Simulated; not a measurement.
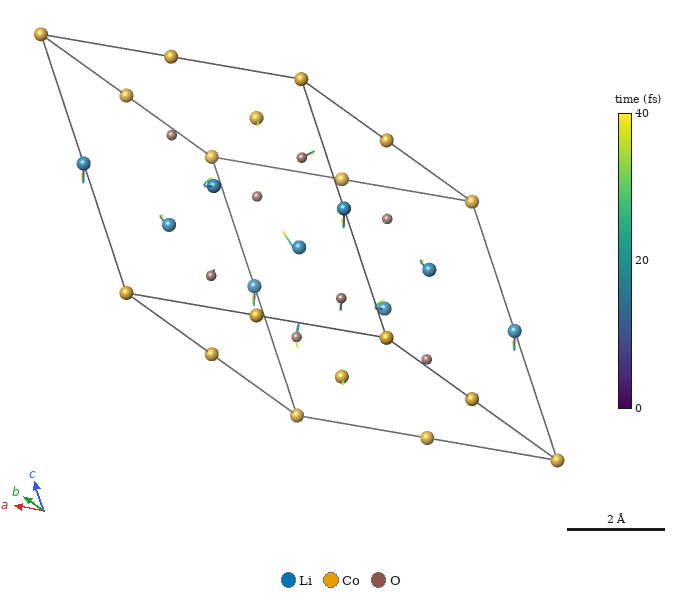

Molecular dynamics of a 16-atom cell of LiCoO2 (set up in R-3m), 40 fs long. Lines trace each atom's path, coloured by time; spheres stand at the starting positions. Seen from a free direction in the reduced simulation cell.

Method: DFT PBE, scalar-relativistic, plane waves, PAW. Settings: plane-wave cutoff 420 eV; k-point mesh 2 × 2 × 2; Fermi-Dirac smearing 0.05 eV; spin collinear; constant energy (NVE); velocities drawn for 2400 K; time step 1 fs.

Input file:
```yaml
crystal:
  lattice:
    - [-2.846685, -1.643534, 4.735688]
    - [2.846685, -1.643534, 4.735688]
    - [0.0, 3.287069, 4.735688]
  atoms:
    - { symbol: Li, position: [0.5, 0.5, 0.5] }
    - { symbol: Co, position: [0.0, 0.0, 0.0], spin: 1.8 }
    - { symbol: O, position: [0.2592, 0.2592, 0.2592] }
    - { symbol: O, position: [0.7408, 0.7408, 0.7408] }
    - { symbol: Li, position: [0.0, 0.0, 0.5] }
    - { symbol: Co, position: [0.5, 0.5, 0.0], spin: 1.8 }
    - { symbol: O, position: [0.7592, 0.7592, 0.2592] }
    - { symbol: O, position: [0.2408, 0.2408, 0.7408] }
    - { symbol: Li, position: [0.0, 0.5, 0.0] }
    - { symbol: Co, position: [0.5, 0.0, 0.5], spin: 1.8 }
    - { symbol: O, position: [0.7592, 0.2592, 0.7592] }
    - { symbol: O, position: [0.2408, 0.7408, 0.2408] }
    - { symbol: Li, position: [0.5, 0.0, 0.0] }
    - { symbol: Co, position: [0.0, 0.5, 0.5], spin: 1.8 }
    - { symbol: O, position: [0.2592, 0.7592, 0.7592] }
    - { symbol: O, position: [0.7408, 0.2408, 0.2408] }
magnetization:
  spin_polarized: true
basis:
  ecutwfc: 420.0
kpoints:
  mp_grid: { grid: [2, 2, 2] }
hamiltonian:
  xc: pbe
scf:
  occupations: { method: fermi_dirac, width: 0.05 }
  lower_state_search: "off"
md:
  timestep: 1
  n_steps: 40
  ensemble: nve
  temperature: 2400.0
  initial_velocities: maxwell_boltzmann
  seed: 476416
```

Launched with:
```bash
dft run input.yaml --threads 1 --pin off --max-ram 3072MiB --backend cpu --events-out ev --progress --plain --runs-dir out
```

**How do the atoms move?**

In the second half of the run the atoms are, in the root-mean-square, this far from where they began (common drift taken out): Li 0.43 Å, O 0.17 Å, Co 0.14 Å. The run lasts only 40 fs, too short to tell vibration from diffusion. The mean temperature in the second half is 1206 K (standard deviation 280 K). The potential energy still changes at the end, so equilibrium isn't shown. The potential energy in the second half lies on average 145 meV per atom above the first frame. The total energy stays between 0 and 0.45 meV per atom of its start. A straight-line fit has a slope that amounts to +0.022 meV per atom over 40 fs (under 0.1 % of the mean kinetic energy), and the ripple about it is 0.2 % of the kinetic energy's fluctuation. With a drift under 2 % and a ripple under 7 %, the integration is accurate.

The PBE dynamics run behind this (16 atoms in its input) took 16 min of wall time on one thread of Arm Neoverse V1. The host was shared with other jobs. The program was a development build.
